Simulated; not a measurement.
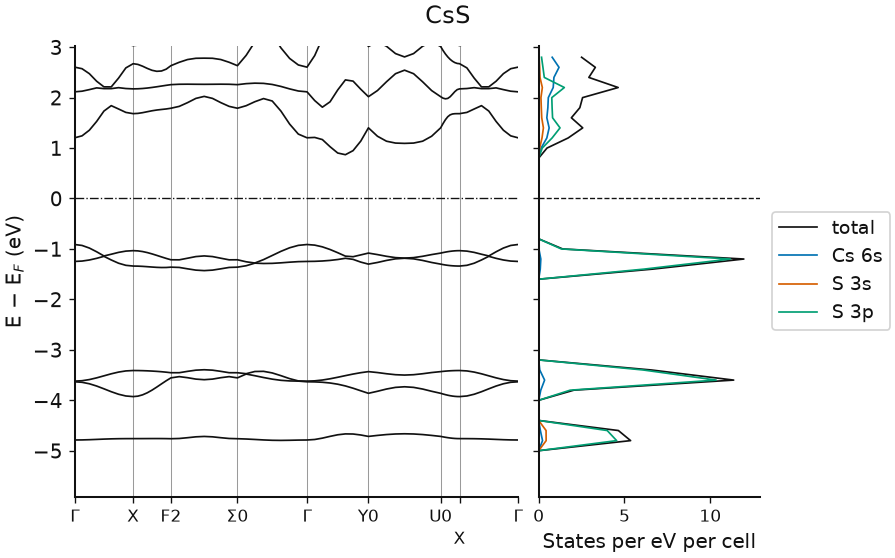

Figure made from data computed with an electronic-structure code.

Band structure and density of states. Energies are counted from the Fermi level. The path runs straight from each named point to the next. The partial curves are projected on Löwdin-orthogonalised atomic shells; they sum to less than the total at higher energies, where shells without a projector contribute.

This input was run:

```
crystal:
  lattice:
    - [-2.616, 3.496, 4.8075]
    - [2.616, -3.496, 4.8075]
    - [2.616, 3.496, -4.8075]
  atoms:
    - { symbol: Cs, position: [0.7813, 0.2813, 0.5] }
    - { symbol: Cs, position: [0.2187, 0.7187, 0.5] }
    - { symbol: S, position: [0.8495, 0.0, 0.8495] }
    - { symbol: S, position: [0.1505, 0.0, 0.1505] }
kpoints:
  mp_grid: { grid: [6, 6, 6] }
  band_path:
    path:
      - [0.0, 0.0, 0.0]
      - [0.5, 0.5, -0.5]
      - [0.324024742, 0.675975258, -0.324024742]
      - [-0.324024742, 0.324024742, 0.324024742]
      - [0.0, 0.0, 0.0]
      - [0.3822039012, -0.3822039012, 0.3822039012]
      - [0.6177960988, 0.3822039012, -0.3822039012]
      - [0.5, 0.5, -0.5]
      - [0.0, 0.0, 0.0]
    npoints: 8
scf:
  occupations: { method: fermi_dirac, width: 0.01 }
hamiltonian:
  xc: pbe
  pseudopotentials: { kind: paw }
output:
  forces: true
  stress: true
  eigenvalues: true
  efg: { contact_densities: true }
  populations: true
  bader: true
  dos: { projected: true, de: 0.2, e_range: [-14, 8] }
```

Is there a gap? Give its size, its kind and where the band edges lie.

Answer. A semiconductor. The gap along this path is 1.78 eV and indirect, from the valence-band top at Γ to the conduction-band bottom between Γ and Y0; the smallest direct gap is 1.98 eV, between Γ and Y0.

How much do the top valence band and the lowest conduction band disperse along the path?

Answer. The top valence band spans 0.4 eV and the lowest conduction band 1.2 eV.

What are the direct gaps at F2, Σ0 and Y0?

Answer. The direct gaps are 3.00 eV at F2, 3.00 eV at Σ0 and 2.48 eV at Y0.

What is the character of the states on either side of the gap?

Answer. By projected weight, the top eV of the valence band is S 3p almost alone; the bottom eV of the conduction band is S 3p (55 %), Cs 6s (30 %) and S 3s (10 %).

The atoms aren't at rest in this cell (largest force 0.4 eV/Å), so the relaxed material can differ.

Time and hardware: the run behind this (4 atoms in its input) took 22 s of wall time on one thread (processor not recorded). The program was a development build.
